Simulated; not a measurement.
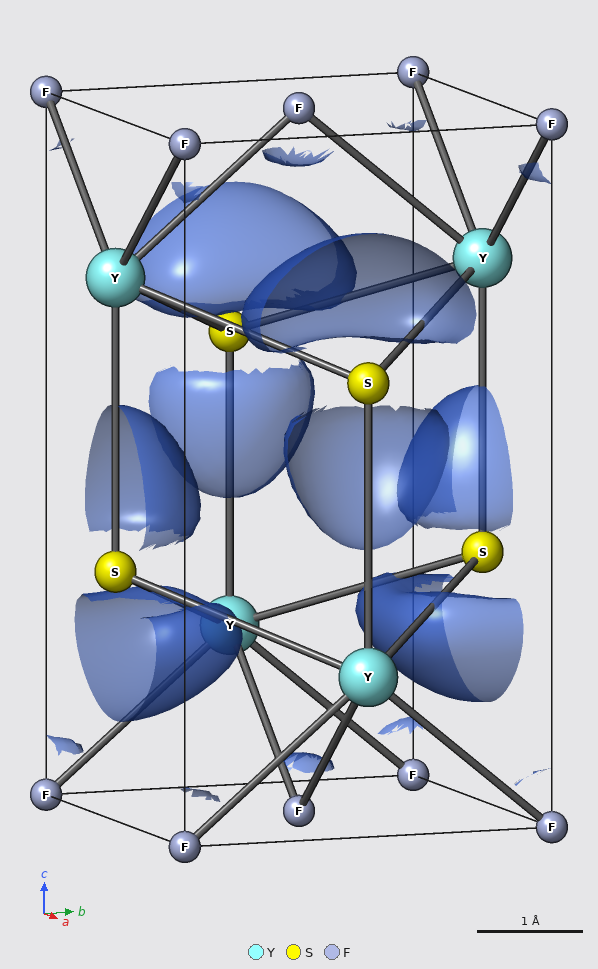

Figure. YSF. Where the hole sits when 0.2 electron is taken from the 6-atom cell of the calculation (uniform compensating background, atoms fixed); the change of density for each carrier, counted positive where the carrier is: blue surfaces at +0.02, none at −0.02 1/Å³, in the conventional cell seen slightly off an axis (the regions close to the nuclei are left out). Cores are masked to 1.0 Å (Y), 0.7 Å (S) and 0.6 Å (F).

Space group P4/nmm. The cell comes from a database of computed structures, not from a measurement.

Method: DFT r2SCAN, scalar-relativistic, plane waves, PAW.

In a PAW calculation such maps are meaningful between the atoms, not at the nuclei.

Question: On which atoms does the carrier sit?

Answer: Summed over atomic cells sized by the Bader volumes, the hole divides as S about 70 %, Y about 20 % and F about 10 %; the most favoured element is S, which fills 50 % of the volume.
- Over the whole cell, outside the cores, it is densest at the edge of the masked core of S.
- The counter-flow of charge adds up to under 0.1 e for each carrier.
- These are shares of the net change, screening included; the states that take the carrier can be more concentrated.

Of two timed runs behind this (inputs of 6 atoms), the shorter took 42 s of wall time and the longer 43 s, on 2 threads of Arm Neoverse N1. Launch command: `dft run input.yaml --threads 2 --pin off --max-ram 4096MiB --backend cpu --events-out ev --progress --plain --runs-dir out`. The hosts were shared, and the program was a development build.
